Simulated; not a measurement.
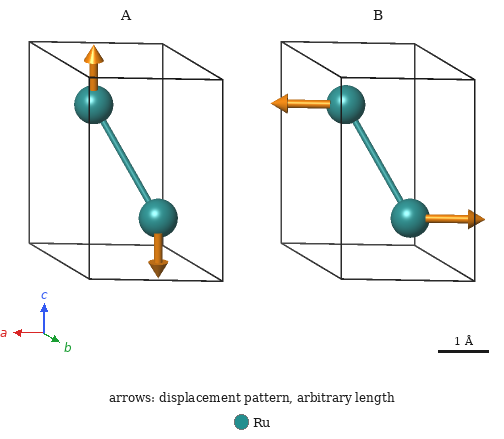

Modes of a crystal of Ru, space group P6₃/mmc (No. 194), at the zone centre (one member of each degenerate set). The orange arrows are the displacements of the atoms (eigenvector over the root of the mass), of arbitrary overall length and sign. Style: ball-and-stick. Shown: the cell of the calculation, from a free direction.

All numbers below come from an electronic-structure code, DFT PBEsol, scalar-relativistic, plane waves, PAW.

> Give the symmetry species and the selection rules of each.

A is B₁g, silent by symmetry (neither infrared- nor Raman-active) (265 cm⁻¹). B is E₂g, Raman-active by symmetry (201 cm⁻¹). The crystal has a centre of inversion, so no mode is both. In a metal the free carriers screen the infrared response.

Timing: the PBEsol phonon run behind this took 2.5 min of wall time on 2 threads of AMD EPYC (Zen 3), with a peak memory of 1.5 GiB. The host was shared, and the program was a development build.
